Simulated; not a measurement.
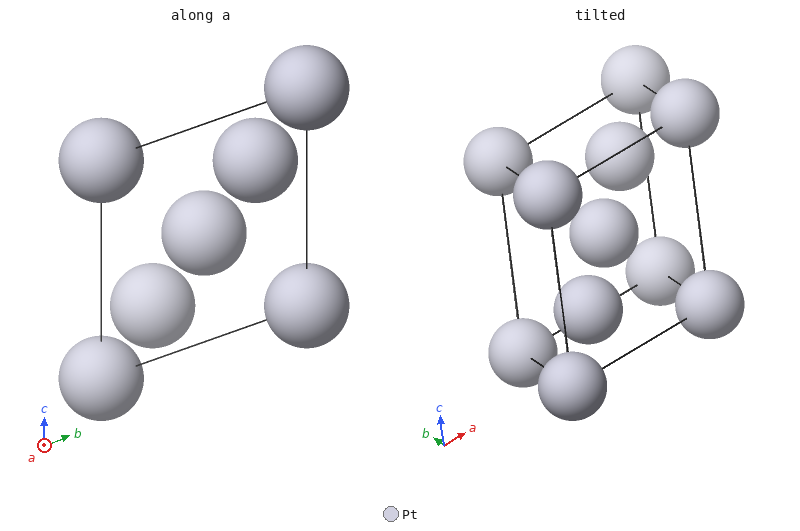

Crystal structure, spheres-only style, seen along the a axis and slightly off an axis. The parallelepiped is the simulation cell.

Input deck:
```yaml
crystal:
  lattice:
    - [0.0, -3.1628920897, 3.1628920897]
    - [3.1628920897, -3.1628920897, 0.0]
    - [3.1628920897, 0.0, 3.1628920897]
  atoms:
    - { symbol: Pt, position: [0.0, 0.0, 0.0] }
    - { symbol: Pt, position: [0.25, 0.25, 0.25] }
    - { symbol: Pt, position: [0.5, 0.5, 0.5] }
    - { symbol: Pt, position: [0.75, 0.75, 0.75] }
basis:
  ecutwfc: 420
kpoints:
  mp_grid: { grid: [10, 10, 10] }
hamiltonian:
  xc: pbe
scf:
  occupations: { method: gaussian, width: 0.15 }
output:
  forces: true
  stress: true
  eigenvalues: true
  write_density: true
  write_potential: true
  elf: true
  volumetric_format: npy
```
Run as:
```sh
dft run input.yaml --threads 1 --pin off --max-ram 2560MiB --backend cpu --events-out ev --progress --plain --runs-dir out
```

Electronic-structure method: DFT PBE, scalar-relativistic, plane waves, PAW. Parameters: a cutoff energy of 420 eV, k-grid 10×10×10, Gaussian smearing of 0.15 eV, no spin polarisation.

Metal or not?

No gap: in this calculation bands cross the Fermi level.

What is the computed pressure?

The computed pressure is 0.2 GPa (compressed: it would expand).

Source of the structure: a structure listed in the Materials Project. Earlier steps of the study may have refined or changed the cell and positions. A calculation with the program used it as input.

The PBE single point behind this (4 atoms in its input) took 11 s of wall time on one thread of AMD EPYC 7R43 (Zen 3), with a peak memory of 0.43 GiB. The host was shared with other jobs. The program was a development build.
